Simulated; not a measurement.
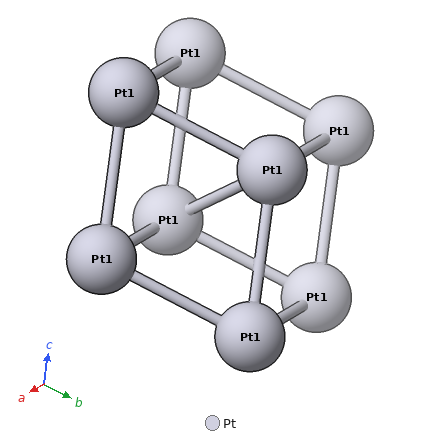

The system is Pt (Im-3m, No. 229; 1 atom in the cell); the picture shows the reference structure. The energy is mapped over volume and the cell's shape. First axis: volume per atom. Second axis: length along [111] over the lengths across it, relative to the cubic cell. Nothing is relaxed (symmetry fixes all fractional coordinates). Grid: 7 × 9 points. At 5 points there is no value (left out of the scan, as a rule where atoms come close). Points are written as (first, second). All energies are given in meV/atom relative to the lowest grid point. Method: DFT PBEsol, scalar-relativistic, plane waves, PAW. Settings: cutoff 420 eV, k-mesh 22×22×22, gaussian smearing 0.15 eV, no spin polarisation.

Its coordinates:

```
CELL_PARAMETERS angstrom
-1.56044 1.56044 1.56044
1.56044 -1.56044 1.56044
1.56044 1.56044 -1.56044
ATOMIC_POSITIONS crystal
Pt 0.00000 0.00000 0.00000
```

The input of one point:

```yaml
crystal:
  lattice:
    - [-1.5604422864, 1.5604422864, 1.5604422864]
    - [1.5604422864, -1.5604422864, 1.5604422864]
    - [1.5604422864, 1.5604422864, -1.5604422864]
  atoms:
    - { symbol: Pt, position: [0.0, 0.0, 0.0] }
basis:
  ecutwfc: 420
kpoints:
  mp_grid: { grid: [22, 22, 22] }
hamiltonian:
  xc: pbesol
  pseudopotentials: { kind: paw, paw: { folder: soft_1 } }
scf:
  occupations: { method: gaussian, width: 0.15 }
output:
  forces: true
  stress: true
  eigenvalues: true
  write_density: true
  write_potential: true
  elf: true
  volumetric_format: npy
```

Range: volume per atom from 13.38 to 17.02 Å³; length along [111] over the lengths across it, relative to the cubic cell from 0.452 to 2.211.

Predict the map.

Answer. The lowest grid point is at (15.20 Å³, 1.000) [bcc]. It is the only kind of minimum in the scanned range. The highest grid point, (16.41 Å³, 0.452), lies 20327 meV/atom above the lowest.

```
second ↓, first →  13.38  13.98  14.59  15.20  15.81  16.41  17.02
            2.211   1441   1088    831    651    533    464    435
            1.813   1441   1087    830    650    532    463    434
            1.487   1213    913    701    559    474    435    431
            1.219    665    458    327    257    234    249    293
            1.000    250    102     24      0     19     70    147
            0.820   1115    862    691    585    530    516    534
            0.672   4432   3793   3281   2874   2551   2299   2104
            0.551  13090  11570  10275   9168   8219   7407   6709
            0.452      –      –      –      –      –  20327  18575
```

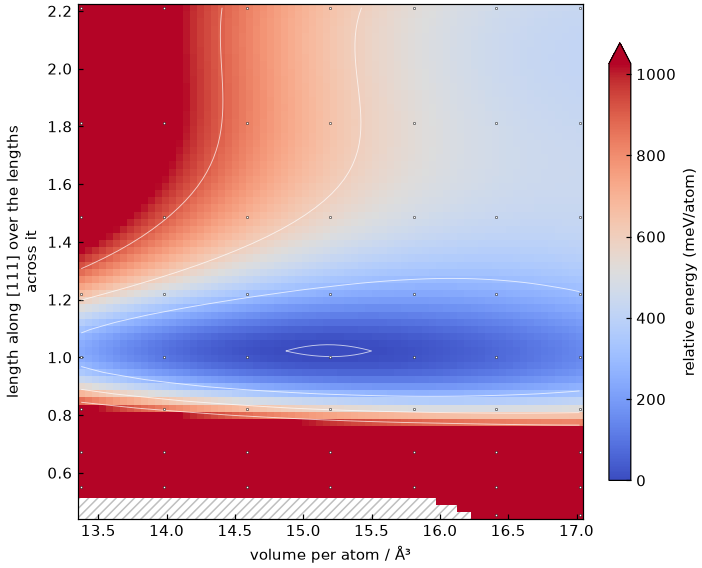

The picture shows a smooth colour map with a few white contour lines, dots at the grid points, one colour for all values above the top of the scale, hatched blanks where no value was computed. Between grid points the surface is interpolated.

Time for the 58 points that were run: 7.9 min on 1 thread of Intel(R) Xeon(R) Platinum 8488C (Sapphire Rapids) (shared host).
